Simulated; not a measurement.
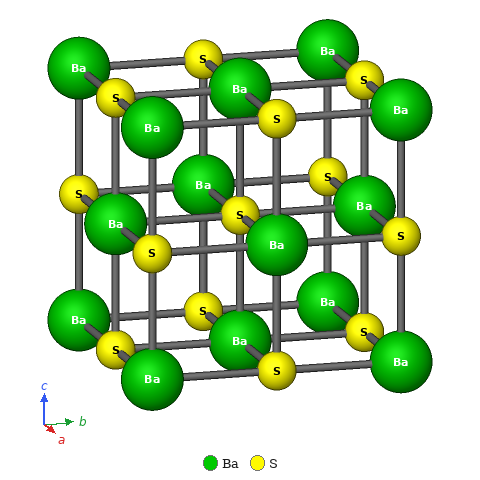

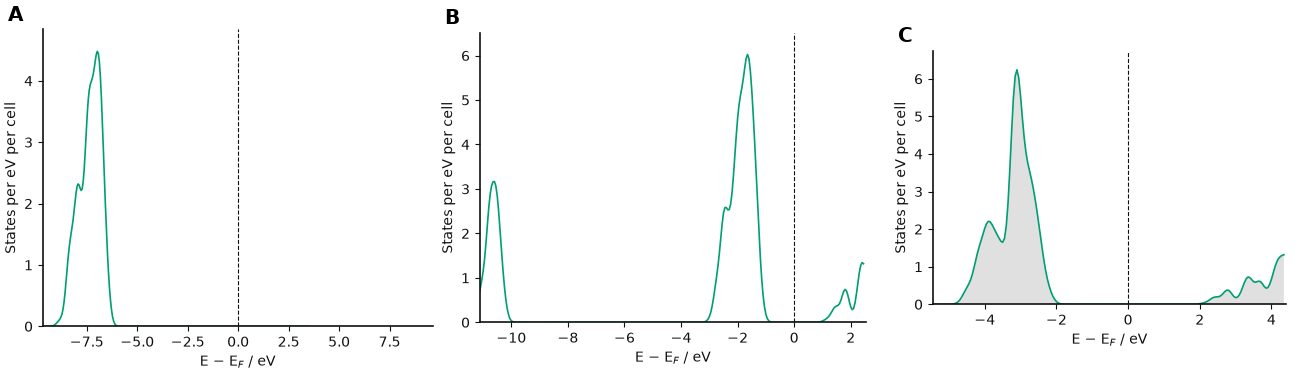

The first picture shows a structure, the second three computed total densities of states of different materials (energies from the Fermi level, put mid-gap where there is a gap; curves built from the levels of the k mesh are broadened by Gaussians of 0.3 to 0.4 eV). The structure was calculated with DFT, PBE, plane waves, PAW, no spin polarisation.

### Which plot belongs to the structure shown?

B. The structure is BaS, space group Fm-3m, 2 atoms in the cell, rocksalt type, and the calculation gives a gap of 2.2 eV. The others: A is SrO, space group Fm-3m (No. 225), 2 atoms in the cell, rocksalt type (Hartree-Fock, gap 12.9 eV); C is CaO, space group Fm-3m (No. 225), 2 atoms in the cell, hydrostatic strain +0.7% (r2SCAN, gap 4.2 eV).

Time and hardware: 3 timed runs behind this (inputs of 2 atoms) took 0.78 to 8.3 s of wall time each, on 4 threads of various AMD EPYC, Arm Neoverse and Intel Xeon processors. The hosts were shared, and the program was a development build.
